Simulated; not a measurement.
CsAuBr₃

Space group I4/mmm; not relaxed (largest force 0.6 eV/Å).

The calculation's input:

```
crystal:
  lattice:
    - [7.7592, 0.0, 0.0]
    - [0.0, 7.7592, 0.0]
    - [-3.8796, -3.8796, 5.65395]
  atoms:
    - { symbol: Cs, position: [0.25, 0.75, 0.5] }
    - { symbol: Cs, position: [0.75, 0.25, 0.5] }
    - { symbol: Au, position: [0.0, 0.0, 0.0] }
    - { symbol: Au, position: [0.5, 0.5, 0.0] }
    - { symbol: Br, position: [0.222, 0.222, 0.0] }
    - { symbol: Br, position: [0.778, 0.222, 0.0] }
    - { symbol: Br, position: [0.778, 0.778, 0.0] }
    - { symbol: Br, position: [0.222, 0.778, 0.0] }
    - { symbol: Br, position: [0.7122, 0.7122, 0.4244] }
    - { symbol: Br, position: [0.2878, 0.2878, 0.5756] }
basis:
  ecutwfc: 500
  fft_grid_basis: typed
kpoints:
  mp_grid: { grid: [6, 6, 6] }
hamiltonian:
  xc: r2scan
scf:
  occupations: { method: gaussian, width: 0.05 }
output:
  forces: true
  stress: true
  eigenvalues: true
  bader: true
  write_density: true
  volumetric_format: npy
  elf: true
```

Launched as:

```sh
dft run input.yaml --threads 2 --pin off --max-ram 4096MiB --backend cpu --events-out ev --progress --plain --runs-dir out
```

The picture shows the conventional cell (a = 7.76 Å, b = 7.76 Å, c = 11.31 Å, α = 90.00°, β = 90.00°, γ = 90.00°).

Level of theory: DFT r2SCAN, scalar-relativistic, plane waves, PAW.

> How does the converged density differ from a superposition of free atoms?

Au–Br (2.40 Å): Δρ is +0.06 e/Å³ at the midpoint, with a peak of 0.09 e/Å³ 1.0 Å from Br: charge gathers in the bond, as in covalent bonding.
- Over the whole cell, outside the masked cores, the largest gain, 0.09 e/Å³, lies 1.1 Å from a bromine nucleus and 1.3 Å from a gold one, and the largest loss lies at the edge of the masked core of Au.
- The rearranged charge, half the integral of |Δρ|, is about 0.18 e an atom.
- Bader charges: Cs +0.88, Au +0.27 to +0.47 and Br −0.47 to −0.39 e.

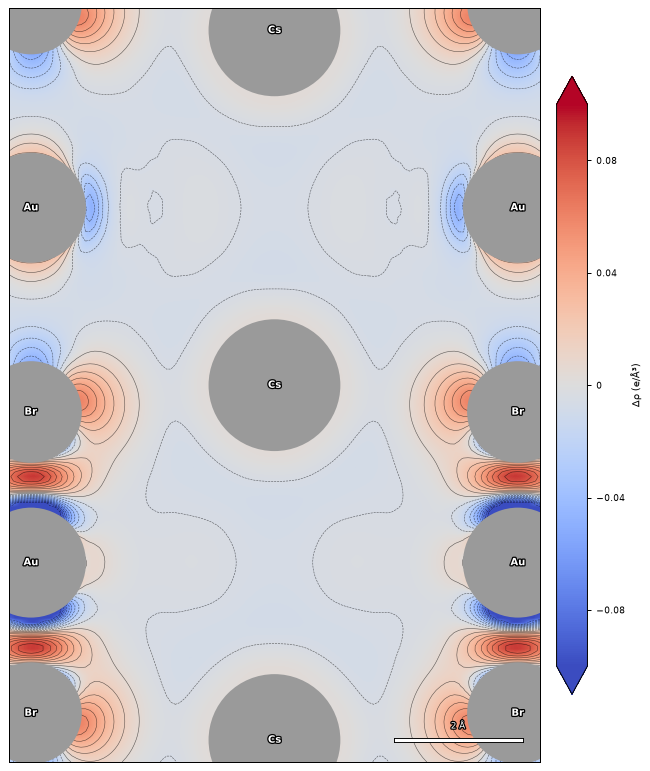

Computed deformation density: a map on the (010) plane of the conventional cell, with grey discs over the atomic cores.

Cores are masked to 1.0 Å (Cs), 0.9 Å (Au) and 0.8 Å (Br).

Core electrons are frozen (PAW), so the fields are smoothed inside the atomic spheres.

Timing: the run behind this (10 atoms in its input) took 90 s of wall time on 2 threads of Arm Neoverse V1. The host was shared, and the program was a development build.
